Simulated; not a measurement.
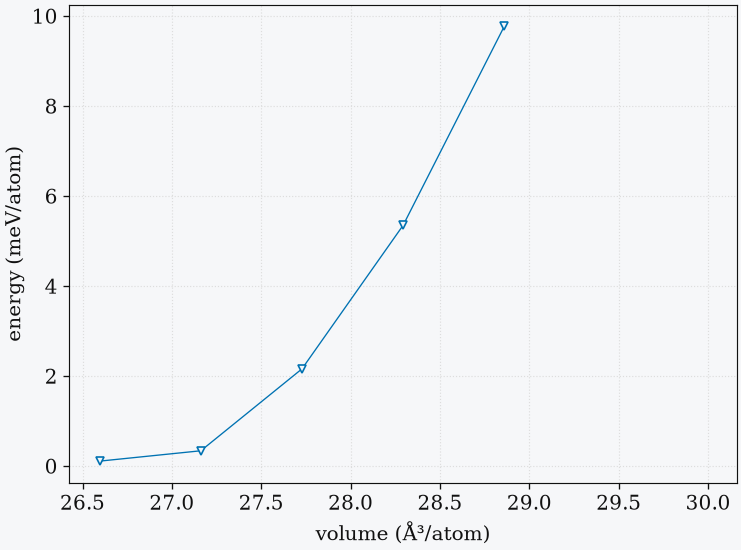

The figure shows the energy against volume for KCl, space group Pm-3m (No. 221).

Cell as given: a = 3.839 Å, b = 3.839 Å, c = 3.839 Å, α = 90.00°, β = 90.00°, γ = 90.00°; 2 atoms.

Computed with an electronic-structure code: all-electron LAPW DFT, no spin polarisation; energies at scaled volumes of the given cell, shape and fractions fixed, counted from the fit's minimum, third-order Birch-Murnaghan fit. Level: r2SCAN.

- k mesh: 7×7×7
- occupations: Fermi–Dirac
- smearing width: 0.05 eV
- potentials: all electron LAPW, scalar relativistic
- program settings: basis error eV/atom 0.001

The points at volume 29.43 Å³/atom and 29.99 Å³/atom are left out of the plot. What values does the calculation give there?

```
volume (Å³/atom)  energy (meV/atom)
           29.43              15.27
           29.99              21.70
```

Timing: a run of the r2SCAN equation of state behind this (2 atoms in its input) took 40 s of wall time on one thread of Arm Neoverse V1. The host was shared, so the time is rough. The program was a development build.
